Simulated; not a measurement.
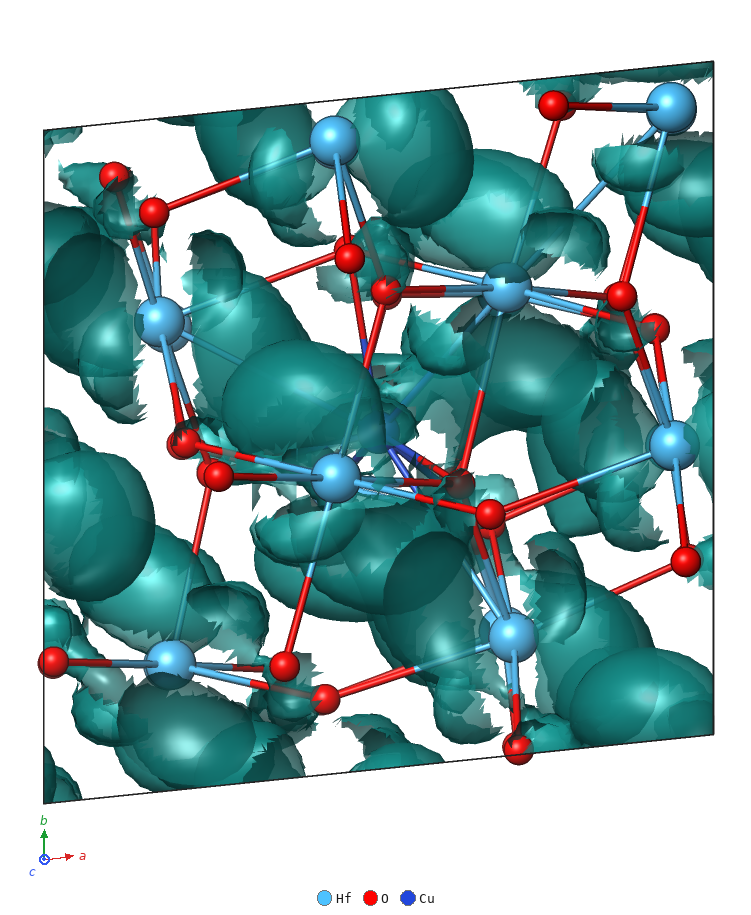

*Interstitial Cu in HfO2 (48-site supercell, charge +1 at the neutral defect's positions). Change of density from the neutral defect, for each electron removed, positive where density is lost: teal surfaces at +0.003, none at −0.003 1/Å³, in the supercell (defect at the centre) seen along the c axis (the regions close to the nuclei are left out). Cores are masked to 1.0 Å (Hf), 0.6 Å (O) and 0.9 Å (Cu).*

Host space group P4_2/mnm; k mesh 2×2×1, Gaussian smearing of 0.05 eV; spin-polarised; the charge is compensated by a uniform background, with no correction for the cell's size. The host cell comes from a database of computed structures, not from a measurement. Periodic copies of the defect are only 7.5 Å apart, so its states may overlap. The defect started at one place with small seeded moments; other sites and spin states weren't tried.

All numbers below come from DFT PBE, scalar-relativistic, plane waves, PAW.

Core electrons are frozen (PAW), so the fields are smoothed inside the atomic spheres.

Does the defect hold the charge?

Answer. The map is the change of the whole density, so it holds the host's screening as well as the carrier: under 10 % of it stands above the even share that like atoms far from the site hold, and about 10 % lies on the five atoms within 2.1 Å of the site, out of 49. Shares are sums over atomic cells sized by the Bader volumes. Neither charge state keeps a moment in this calculation; in the one with an odd electron count both spins share partly filled bands, which isn't shown to be the ground state. The neutral cell has no gap at its Fermi level: its highest electrons sit in a partly filled band, so moments needn't be whole; PBE's narrow gaps, its spreading of carriers and the small cell can add to this.

Cost: 4 timed runs behind this (inputs of 48 to 49 atoms) took 4.4 s to 1.7 min of wall time each, on 4 threads of AMD EPYC 9R45 (Zen 5). Launch command: `dft run input.yaml --threads 4 --pin off --max-ram 10240MiB --backend cpu --events-out ev --progress --plain --runs-dir out`. The machines were shared with other jobs. The program was a development build.
